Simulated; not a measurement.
System: FeP₂, space group Pnnm (No. 58).

The given structure:
```
Fe P
1.0
     4.91822    0.00000    0.00000
     0.00000    5.62703    0.00000
     0.00000    0.00000    2.71537
Fe P
2 4
Direct
  0.00000 0.00000 0.00000
  0.50000 0.50000 0.50000
  0.82900 0.63060 0.00000
  0.17100 0.36940 0.00000
  0.67100 0.13060 0.50000
  0.32900 0.86940 0.50000
```

Calculation: plane-wave DFT, collinear spins; energies at scaled volumes of the given cell, shape and fractions fixed, counted from the fit's minimum, third-order Birch-Murnaghan fit. Level: PBEsol, collinear spin.

```csv
setting,value
k mesh,6×5×10
occupations,Fermi–Dirac
smearing width,0.05 eV
potentials,built-in PAW
wave cutoff,420 eV
density cutoff,1680 eV
```

Predict the energy and pressure against volume. The volume takes the values 11.77, 12.02, 12.27, 12.52, 12.78, 13.03, 13.28 Å³/atom.

A third-order Birch–Murnaghan fit gives V0 = 12.31 Å³/atom, B0 = 205 GPa and B′ = 4.5. The energy is 16.43 meV/atom at volume 11.77 Å³/atom and 42.00 meV/atom at 13.28 Å³/atom; the lowest computed point is at volume 12.27 Å³/atom (0.08 meV/atom), in a single well. The pressure falls from 10.16 GPa at volume 11.77 Å³/atom to −13.03 GPa at 13.28 Å³/atom, and changes sign near 12.31 Å³/atom.

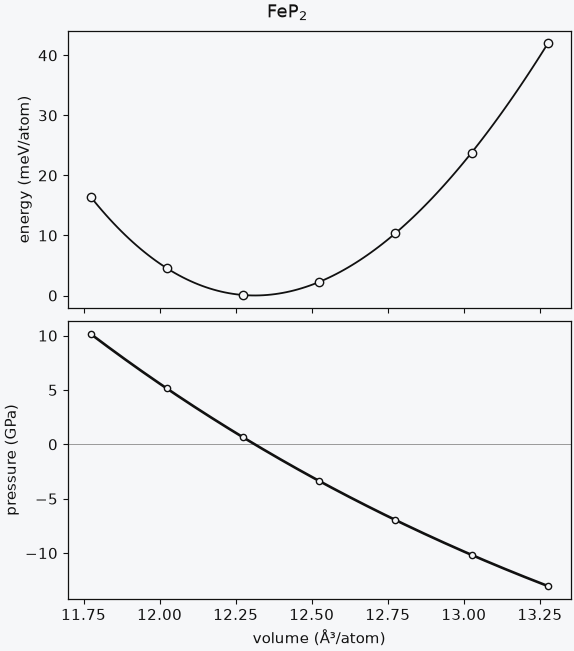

Limits of the calculation: the atomic fractions, and in a volume scan the shape, are frozen while scaling, which makes layered, chain and framework solids too stiff.

Cost: a run of the PBEsol equation of state behind this (6 atoms in its input) needed 3.6 min on one thread of Intel Xeon at 2.3 GHz. The host was shared, so the time is rough. The program was a development build.
